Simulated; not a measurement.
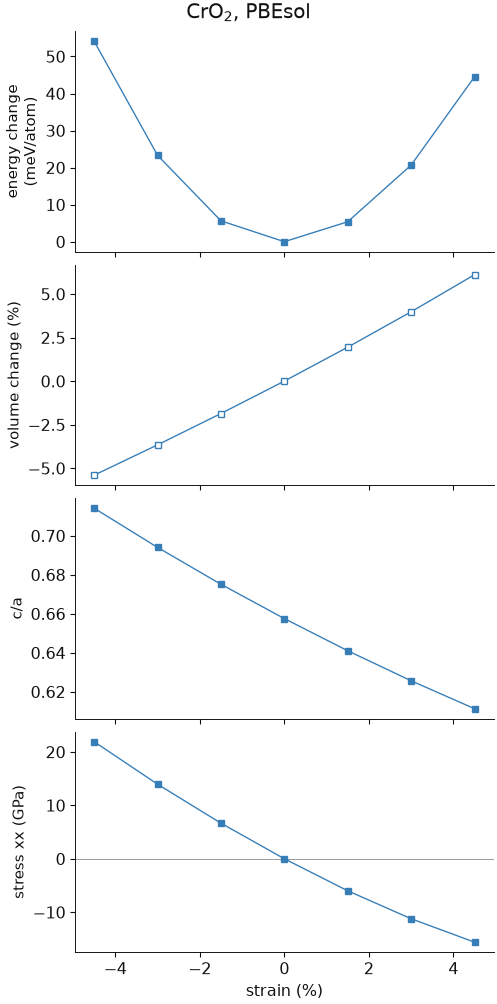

The picture above shows the energy change, volume change, c/a and stress xx against strain for CrO₂, space group P4_2/mnm (No. 136).

The given structure:
```xyz
6
Lattice="4.3922 0.0000 0.0000 0.0000 4.3922 0.0000 0.0000 0.0000 2.8877" Properties=species:S:1:pos:R:3 pbc="T T T"
Cr    0.0000    0.0000    1.4439
Cr    2.1961    2.1961    0.0000
O     0.8639    0.8639    0.0000
O     1.3322    3.0600    1.4439
O     3.5283    3.5283    0.0000
O     3.0600    1.3322    1.4439
```

Method: energy, stress and cell of a relaxed crystal along a series of strains, atoms and what the cell freedom names relaxed within the symmetry; stress is positive in compression; plane waves with PAW datasets, Γ-centred k mesh; energies extrapolated to zero smearing. Level: PBEsol, collinear spin. The state reached is ferromagnetic.

wave cutoff 420 eV; k mesh 8×8×12; occupations Gaussian; smearing width 0.1 eV; strain kind biaxial in the ab plane; cell freedom length and tilt of c free.

The stress yy equals the stress xx.

Question: Is the starting structure at a minimum along this coordinate?

Answer: Yes: the energy rises on both sides of the starting structure, which is therefore a minimum along this path.

Question: How does the volume change vary with strain?

Answer: It rises from −5.40 % at strain −4.5 % to 6.11 % at 4.5 %.

Keep in mind: another magnetic order may lie lower.

Wall time of the runs with 6 atoms in the input: PBEsol single point, 15 s on one thread of Intel Xeon 6975P-C (Granite Rapids); PBEsol cell relaxation (6 runs), 37 to 61 s each on one thread of AMD EPYC 9R45 (Zen 5). Launch command: `dft run input.yaml --threads 1 --pin off --max-ram 2560MiB --backend cpu --events-out ev --progress --plain --runs-dir out`. This isn't a like-for-like benchmark. The hosts were shared, so the times are rough. The program was a development build.
